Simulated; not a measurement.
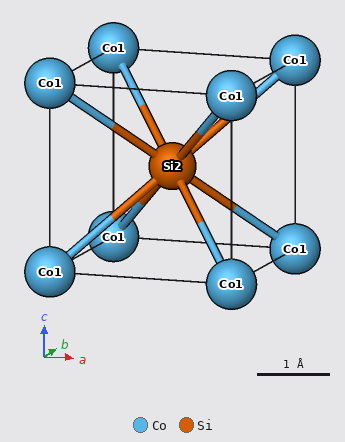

**Figure 1.** The input geometry of run A (ball-and-stick view of the cell of the calculation, seen slightly off an axis; atoms are numbered from 1 in the order of the input). Near neighbours in the crystal (not all of them lie inside the picture): Co has 8 Si at 2.34 Å; Si has 8 Co at 2.34 Å.

**Two runs on CoSi**

System: CoSi (2 atoms in the cell).
Method of run A: DFT PBE, scalar-relativistic, plane waves, PAW, spin-polarised.

The structure derives from a Materials Project entry. Text and figures count atoms from 1; the logs count them from 0 in places.

## Input, run A
```yaml
crystal:
  lattice:
    - [2.69789398, 0.0, 0.0]
    - [0.0, 2.69789398, 0.0]
    - [0.0, 0.0, 2.69789398]
  atoms:
    - { symbol: Co, position: [0.0, 0.0, 0.0], spin: 0.81 }
    - { symbol: Si, position: [0.5, 0.5, 0.5] }
basis:
  ecutwfc: 420
kpoints:
  mp_grid: { grid: [18, 18, 18] }
hamiltonian:
  xc: pbe
scf:
  occupations: { method: gaussian, width: 0.15 }
output:
  forces: true
  stress: true
  eigenvalues: true
  populations: true
magnetization:
  spin_polarized: true
```

Hardware: 1 thread of an Arm (aarch64) CPU, shared host.

## Output, shortened to warnings, some set-up lines, iterations and results (run A)
```
Basis set: ecut = 420 eV, 389 PW (Γ), exchange–correlation on 40×40×40 points (8 copies of the dense FFT grid, shifted against one another)
Symmetry: 48 space group operations
k-points: 220 of 5832
Initial density: superposition of atomic densities (chi_scale 0.1, normalization cell)
[...]
SCF iter   1: F=—  HF=-5761.361805 eV  |F-HF|=—  |Δ(HF+E_count)|=         —  Δρ=9.35e-2 (↑4.86e-2 ↓9.35e-2)  dr2=2.24e0  dr2_m=1.30e-1  M=0.861 μB ∫|m|=0.915 μB  β_m=0.30  …
SCF iter   2: F=—  HF=-5760.449805 eV  |F-HF|=—  |Δ(HF+E_count)|=   9.12e-1  Δρ=2.10e-2 (↑1.88e-2 ↓2.10e-2)  dr2=1.84e-1  dr2_m=1.89e-2  M=0.753 μB ∫|m|=0.804 μB  β_m=0.30  …
SCF iter   3: F=—  HF=-5761.201817 eV  |F-HF|=—  |Δ(HF+E_count)|=   7.52e-1  Δρ=1.92e-2 (↑1.28e-2 ↓1.92e-2)  dr2=1.51e-1  dr2_m=8.76e-3  M=0.710 μB ∫|m|=0.754 μB  β_m=0.65  …
SCF iter   4: F=—  HF=-5762.451977 eV  |F-HF|=—  |Δ(HF+E_count)|=    1.25e0  Δρ=4.01e-2 (↑8.79e-3 ↓4.01e-2)  dr2=3.33e-1  dr2_m=4.90e-2  M=0.556 μB ∫|m|=0.591 μB  β_m=0.24  …
SCF iter   5: F=—  HF=-5762.392382 eV  |F-HF|=—  |Δ(HF+E_count)|=   5.96e-2  Δρ=7.66e-3 (↑7.66e-3 ↓5.46e-3)  dr2=1.13e-2  dr2_m=3.15e-3  M=0.607 μB ∫|m|=0.639 μB  β_m=0.56  …
SCF iter   6: F=—  HF=-5762.635400 eV  |F-HF|=—  |Δ(HF+E_count)|=   2.43e-1  Δρ=5.38e-3 (↑5.38e-3 ↓3.75e-3)  dr2=2.68e-4  dr2_m=3.68e-3  M=0.470 μB ∫|m|=0.496 μB  β_m=0.52  …
SCF iter   7: F=—  HF=-5762.636015 eV  |F-HF|=—  |Δ(HF+E_count)|=   6.15e-4  Δρ=3.20e-3 (↑3.20e-3 ↓3.08e-3)  dr2=2.43e-5  dr2_m=1.76e-3  M=0.454 μB ∫|m|=0.479 μB  β_m=0.74  …
SCF iter   8: F=—  HF=-5762.635984 eV  |F-HF|=—  |Δ(HF+E_count)|=   3.07e-5  Δρ=1.90e-3 (↑1.10e-3 ↓1.90e-3)  dr2=5.38e-5  dr2_m=3.99e-4  M=0.441 μB ∫|m|=0.464 μB  β_m=0.87  …
SCF iter   9: F=—  HF=-5762.635976 eV  |F-HF|=—  |Δ(HF+E_count)|=   8.20e-6  Δρ=2.06e-4 (↑9.80e-5 ↓2.06e-4)  dr2=1.31e-5  dr2_m=6.16e-7  M=0.432 μB ∫|m|=0.454 μB  β_m=0.92  …
SCF iter  10: F=—  HF=-5762.635991 eV  |F-HF|=—  |Δ(HF+E_count)|=   1.45e-5  Δρ=1.46e-4 (↑1.62e-5 ↓1.46e-4)  dr2=2.74e-6  dr2_m=1.04e-6  M=0.433 μB ∫|m|=0.455 μB  β_m=0.94  …
SCF iter  11: F=—  HF=-5762.635991 eV  |F-HF|=—  |Δ(HF+E_count)|=   1.38e-7  Δρ=1.08e-5 (↑1.08e-5 ↓1.06e-5)  dr2=6.74e-8  dr2_m=1.65e-10  M=0.433 μB ∫|m|=0.455 μB  β_m=0.93  …
SCF iter  12: F=-5762.635991 eV  HF=-5762.635991 eV  |F-HF|=4.22e-9  |Δ(HF+E_count)|=   6.06e-9  Δρ=4.14e-6 (↑1.46e-6 ↓4.14e-6)  dr2=5.25e-9  dr2_m=3.67e-10  M=0.433 μB …
SCF 1 converged in 12 iterations: F = -5762.635991 eV  dr2 = 5.25e-9
SCF converged after 12 iterations
Magnetization: 0.4332 μB (10.7166 up, 10.2834 down)
Absolute magnetization: 0.4555 μB (∫|ρ↑−ρ↓|, with the PAW one-centre terms)
Spin contamination: 0.0050 ħ² per cell (⟨S²⟩ above its minimum at these occupations)
Per-site moments (μB) at R_I (Å): [(0.43223230576631544, 0.9637834484013063), (0.006921933885144144, 0.9637834484013063)]
Free energy (F): -5762.635991 eV
Harris-Foulkes:  -5762.635991 eV  (|F-HF|=4.22e-9)
Internal energy: -5762.614864 eV  (E = F + TS)
E sigma→0 (E₀):  -5762.625427 eV
Entropy (-TS):   -0.021127 eV (-10.564 meV/atom)
Fermi energy:    19.441010 eV
--- Per-component energies (eV) ---
  E_band       = -194.174580
  E_kinetic    = 508.906718
  E_local      = -3376.400041  (includes V_loc(G=0)·N_el)
  E_nonlocal   = 482.250236
  E_hartree    = 1474.103811
  E_xc         = -219.256518
  E_vxc        = -258.900929  (∫ρ·V_xc dr)
  E_paw        = -2031.750663  (= ΣΔE_a)
  E_vpaw       = -498.243795  (= ΣTr[D̂ρ^β])
  E_aug_tail   = 0.000066  (compensation charges beyond the density's cutoff)
  E_ewald      = -2600.468472
  E_smearing   = -0.021127  (= −TS)
  E_closure    = -0.000000  (closes the sum)
  Σ components = -5762.635991   (vs F -5762.635991, Δ=0.00e0)
--- Forces (eV/Å), atoms counted from 1 ---
  atom   1  Co    -0.00000000     0.00000000    -0.00000000
  atom   2  Si     0.00000000    -0.00000000    -0.00000000
  max |Σ_I F_I| component: 1.48e-31 eV/Å
--- Stress (GPa, compression-positive) ---
       24.132125       0.000000       0.000000
        0.000000      24.132125       0.000000
        0.000000       0.000000      24.132125
  P = ⅓ Tr σ = 24.1321 GPa (241.321 kbar)
--- Löwdin populations: 2 sites ---
  site symbol       q [e]    m [muB]
     0     Co     16.6901     0.4083
     1     Si      4.0105     0.0420
  spilling = 0.014257 (of n_electrons = 21.000000)
```

Run B used a changed input.

## The two runs side by side

```csv
quantity,run A,run B
outcome,converged,converged
free energy per atom (eV),−2881.3180,−2881.3793
"energy per atom, smearing taken to zero (eV)",−2881.3127,−2881.3761
gap on the mesh (eV),0.00,0.00
net moment of the cell (μB),0.43,0.49
absolute moment of the cell (μB),0.46,0.53
pressure (GPa),24.13,7.55
volume per atom (Å³),9.82,10.43
largest force (eV/Å),0.000,0.000
SCF iterations,12,12
irreducible k-points,220,550
plane waves at Γ,389,405
wall time (shared host),15 s,35 s
```

Which change of the input explains these differences?

The change (lines with − go, lines with + come):
```diff
-    - [0.0, 0.0, 2.69789398]
+    - [0.0, 0.0, 2.86477402]
```

With the same functional and potentials, run B lies 61.3 meV per atom lower. The net moment of the cell goes from 0.43 to 0.49 μB. The pressure goes from 24.13 to 7.55 GPa. The volume per atom goes from 9.82 to 10.43 Å³. The number of SCF iterations is the same. The irreducible k-points go from 220 to 550. The plane waves at Γ go from 389 to 405.

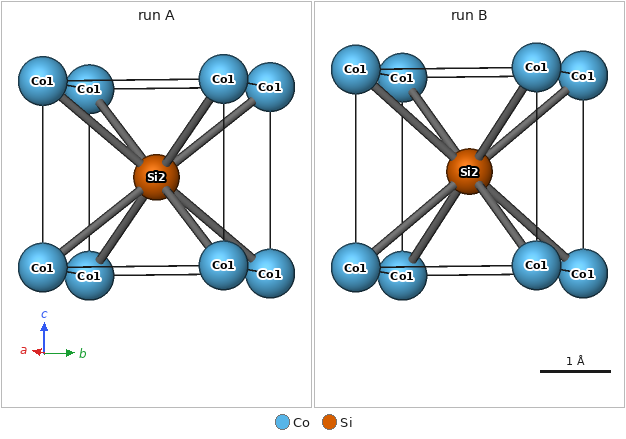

**Figure 2.** The two input geometries at one scale (ball-and-stick view of the cell of the calculation, seen at an oblique angle). No atom moves by more than 0.005 Å relative to the cell. Cell: a = b stay at 2.698 Å, c 2.698 → 2.865 Å (+6.2 %). Volume +6.2 %. Among the contacts that change: Co1–Si2 2.336 → 2.386 Å.

## Output, shortened to warnings, some set-up lines, iterations and results (run B)
```
Basis set: ecut = 420 eV, 405 PW (Γ), exchange–correlation on 40×40×40 points (8 copies of the dense FFT grid, shifted against one another)
Symmetry: 16 space group operations
k-points: 550 of 5832
Initial density: superposition of atomic densities (chi_scale 0.1, normalization cell)
[...]
SCF iter   1: F=—  HF=-5761.530948 eV  |F-HF|=—  |Δ(HF+E_count)|=         —  Δρ=7.37e-2 (↑4.71e-2 ↓7.37e-2)  dr2=1.68e0  dr2_m=6.52e-2  M=0.772 μB ∫|m|=0.850 μB  β_m=0.30  …
SCF iter   2: F=—  HF=-5760.877512 eV  |F-HF|=—  |Δ(HF+E_count)|=   6.53e-1  Δρ=2.08e-2 (↑1.63e-2 ↓2.08e-2)  dr2=2.00e-1  dr2_m=1.59e-2  M=0.695 μB ∫|m|=0.768 μB  β_m=0.30  …
SCF iter   3: F=—  HF=-5761.532812 eV  |F-HF|=—  |Δ(HF+E_count)|=   6.55e-1  Δρ=1.81e-2 (↑1.11e-2 ↓1.81e-2)  dr2=1.38e-1  dr2_m=1.02e-2  M=0.665 μB ∫|m|=0.733 μB  β_m=0.56  …
SCF iter   4: F=—  HF=-5762.520924 eV  |F-HF|=—  |Δ(HF+E_count)|=   9.88e-1  Δρ=2.66e-2 (↑7.23e-3 ↓2.66e-2)  dr2=1.81e-1  dr2_m=2.08e-2  M=0.572 μB ∫|m|=0.626 μB  β_m=0.53  …
SCF iter   5: F=—  HF=-5762.734214 eV  |F-HF|=—  |Δ(HF+E_count)|=   2.13e-1  Δρ=7.72e-3 (↑7.72e-3 ↓5.99e-3)  dr2=1.87e-2  dr2_m=6.76e-4  M=0.537 μB ∫|m|=0.580 μB  β_m=0.75  …
SCF iter   6: F=—  HF=-5762.757350 eV  |F-HF|=—  |Δ(HF+E_count)|=   2.31e-2  Δρ=2.15e-3 (↑2.15e-3 ↓8.33e-4)  dr2=2.43e-4  dr2_m=3.75e-4  M=0.501 μB ∫|m|=0.543 μB  β_m=0.72  …
SCF iter   7: F=—  HF=-5762.758547 eV  |F-HF|=—  |Δ(HF+E_count)|=   1.20e-3  Δρ=7.30e-4 (↑5.78e-4 ↓7.30e-4)  dr2=5.92e-6  dr2_m=7.98e-5  M=0.491 μB ∫|m|=0.531 μB  β_m=0.86  …
SCF iter   8: F=—  HF=-5762.758557 eV  |F-HF|=—  |Δ(HF+E_count)|=   9.96e-6  Δρ=4.13e-4 (↑1.48e-4 ↓4.13e-4)  dr2=4.97e-5  dr2_m=3.88e-6  M=0.489 μB ∫|m|=0.528 μB  β_m=0.79  …
SCF iter   9: F=—  HF=-5762.758556 eV  |F-HF|=—  |Δ(HF+E_count)|=   1.17e-6  Δρ=3.43e-5 (↑2.84e-5 ↓3.43e-5)  dr2=6.24e-8  dr2_m=1.40e-7  M=0.489 μB ∫|m|=0.528 μB  β_m=0.86  …
SCF iter  10: F=—  HF=-5762.758556 eV  |F-HF|=—  |Δ(HF+E_count)|=   3.14e-8  Δρ=6.25e-6 (↑6.25e-6 ↓4.53e-6)  dr2=2.96e-9  dr2_m=4.63e-9  M=0.489 μB ∫|m|=0.528 μB  β_m=0.93  …
SCF iter  11: F=—  HF=-5762.758556 eV  |F-HF|=—  |Δ(HF+E_count)|=   1.82e-8  Δρ=1.08e-6 (↑5.81e-7 ↓1.08e-6)  dr2=8.52e-11  dr2_m=5.65e-11  M=0.489 μB ∫|m|=0.528 μB  β_m=0.88  …
SCF iter  12: F=-5762.758556 eV  HF=-5762.758556 eV  |F-HF|=4.84e-10  |Δ(HF+E_count)|=  2.54e-10  Δρ=1.27e-6 (↑6.35e-7 ↓1.27e-6)  dr2=5.57e-10  dr2_m=2.13e-11  M=0.489 μB …
SCF 1 converged in 12 iterations: F = -5762.758556 eV  dr2 = 5.57e-10
SCF converged after 12 iterations
Magnetization: 0.4886 μB (10.7443 up, 10.2557 down)
Absolute magnetization: 0.5280 μB (∫|ρ↑−ρ↓|, with the PAW one-centre terms)
Spin contamination: 0.0085 ħ² per cell (⟨S²⟩ above its minimum at these occupations)
Per-site moments (μB) at R_I (Å): [(0.4990346547008423, 0.9840566411760889), (0.004430119245804789, 0.9840566411760889)]
Free energy (F): -5762.758556 eV
Harris-Foulkes:  -5762.758556 eV  (|F-HF|=4.84e-10)
Internal energy: -5762.745828 eV  (E = F + TS)
E sigma→0 (E₀):  -5762.752192 eV
Entropy (-TS):   -0.012728 eV (-6.364 meV/atom)
Fermi energy:    18.097344 eV
--- Per-component energies (eV) ---
  E_band       = -217.698192
  E_kinetic    = 504.942647
  E_local      = -3455.702520  (includes V_loc(G=0)·N_el)
  E_nonlocal   = 481.472586
  E_hartree    = 1502.730763
  E_xc         = -217.909679
  E_vxc        = -257.088351  (∫ρ·V_xc dr)
  E_paw        = -2030.916435  (= ΣΔE_a)
  E_vpaw       = -496.782330  (= ΣTr[D̂ρ^β])
  E_aug_tail   = 0.000085  (compensation charges beyond the density's cutoff)
  E_ewald      = -2547.363275
  E_smearing   = -0.012728  (= −TS)
  E_closure    = -0.000000  (closes the sum)
  Σ components = -5762.758556   (vs F -5762.758556, Δ=0.00e0)
--- Forces (eV/Å), atoms counted from 1 ---
  atom   1  Co    -0.00000000    -0.00000000     0.00000000
  atom   2  Si     0.00000000     0.00000000     0.00000000
  max |Σ_I F_I| component: 2.96e-31 eV/Å
--- Stress (GPa, compression-positive) ---
        7.223464       0.000000       0.000000
        0.000000       7.223464       0.000000
        0.000000       0.000000       8.188927
  P = ⅓ Tr σ = 7.5453 GPa (75.453 kbar)
--- Löwdin populations: 2 sites ---
  site symbol       q [e]    m [muB]
     0     Co     16.6633     0.4728
     1     Si      4.0487     0.0369
  spilling = 0.013716 (of n_electrons = 21.000000)
```

For run A: The cell is under a pressure of 24 GPa at this level, so it is not at its equilibrium volume. For run B: The cell is under a pressure of 7.5 GPa at this level, so it is not at its equilibrium volume.
